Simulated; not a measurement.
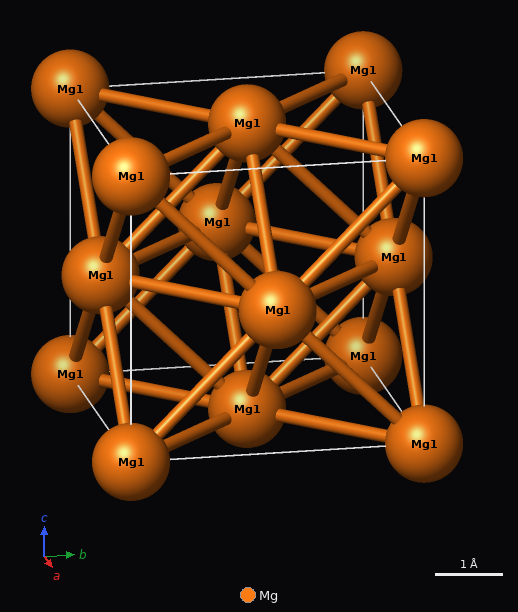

The starting point is a symmetric starting cell of Mg. The picture is a ball-and-stick view of the conventional cell (4 times the calculation's cell), seen from a free direction. Lengths and directions refer to the drawn axes.

Computed with an electronic-structure code, DFT PBE, scalar-relativistic, plane waves, PAW. Settings: plane-wave cutoff 420 eV; k-point mesh 14 × 14 × 14; occupations gaussian; smearing width 0.1 eV; no spin polarisation.

Change: The cell is strained by −2.3 % along c and +6.7 % across it (volume +11.3 %), the atoms keeping their fractional coordinates. No relaxation follows. The starting cell wasn't computed here and needn't be at equilibrium, so the pressure needn't be due to the change alone.

Question: What does the calculation give for the changed structure?

Answer: Among the bonded contacts that change: Mg–Mg 3.174 → 3.247 to 3.387 Å. The space group (tolerance 0.01 Å) goes from Fm-3m (No. 225) to I4/mmm (No. 139). The pressure is −2.5 GPa (not all of it need come from the change, since the unchanged cell can be under pressure at this level too). The principal stresses (compression positive) are −1.9 GPa along c and −2.8 GPa across it. All forces vanish by symmetry.

The changed structure in the same view:

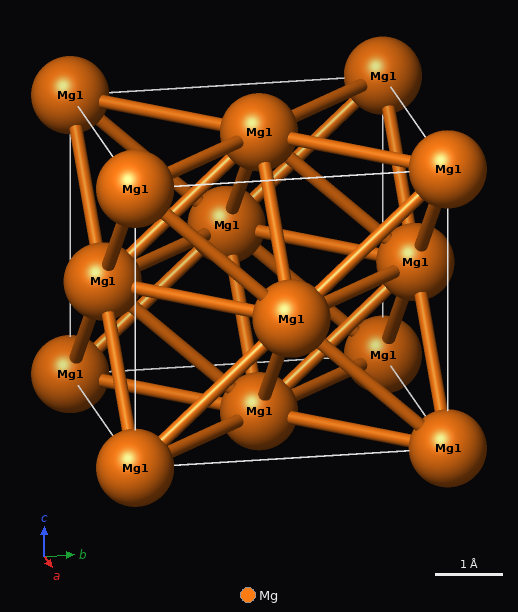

Run time: the PBE single point behind this took 6 s on one thread (processor not recorded). The command was `dft run input.yaml --threads 1 --pin off --max-ram 1331MiB --backend cpu --events-out ev --progress --plain --runs-dir out`. The program was a development build.
